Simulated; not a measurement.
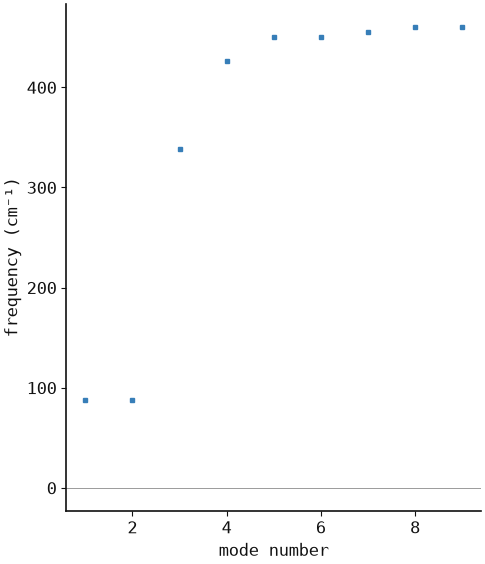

Plotted: zone-centre optical phonon frequencies (the three acoustic modes are left out) for AlP, space group P6_3mc (No. 186).

Structure:
```yaml
crystal:
  lattice:
    - [3.79442, 0.00000, 0.00000]
    - [-1.89721, 3.28607, 0.00000]
    - [0.00000, 0.00000, 6.23378]
  atoms:
    - { symbol: Al, position: [0.33333, 0.66667, 0.00022] }
    - { symbol: Al, position: [0.66667, 0.33333, 0.50022] }
    - { symbol: P, position: [0.33333, 0.66667, 0.37478] }
    - { symbol: P, position: [0.66667, 0.33333, 0.87478] }
```

Method: harmonic phonon frequencies at the zone centre with atoms at rest in the given cell, without the long-range term of polar modes, the three translations left out, imaginary frequencies are negative; plane waves with PAW datasets, Γ-centred k mesh. Level: PBEsol, no spin polarisation.

```tsv
setting	value
wave cutoff	420 eV
k mesh	12×12×6
occupations	fixed
pressure	5 GPa
phonon method	linear response
```

> Are there unstable modes?

No frequency is imaginary, so the structure is stable to these displacements (zone-boundary modes weren't tested here).

> What is the highest frequency?

The highest mode lies at 460.4 cm⁻¹ (without the field of polar modes).

The computed values:

| frequency (cm⁻¹) |
| --- |
| 87.7 |
| 87.7 |
| 338.3 |
| 426.2 |
| 450.4 |
| 450.4 |
| 455.2 |
| 460.4 |
| 460.4 |

Timing: the PBEsol phonon run behind this took 2.7 min of wall time on one thread of AMD EPYC 7R43 (Zen 3), with a peak memory of 1.2 GiB. The command was `dft run input.yaml --threads 1 --pin off --max-ram 3072MiB --backend cpu --events-out ev --progress --plain --runs-dir out`. The host was shared with other jobs. The program was a development build.
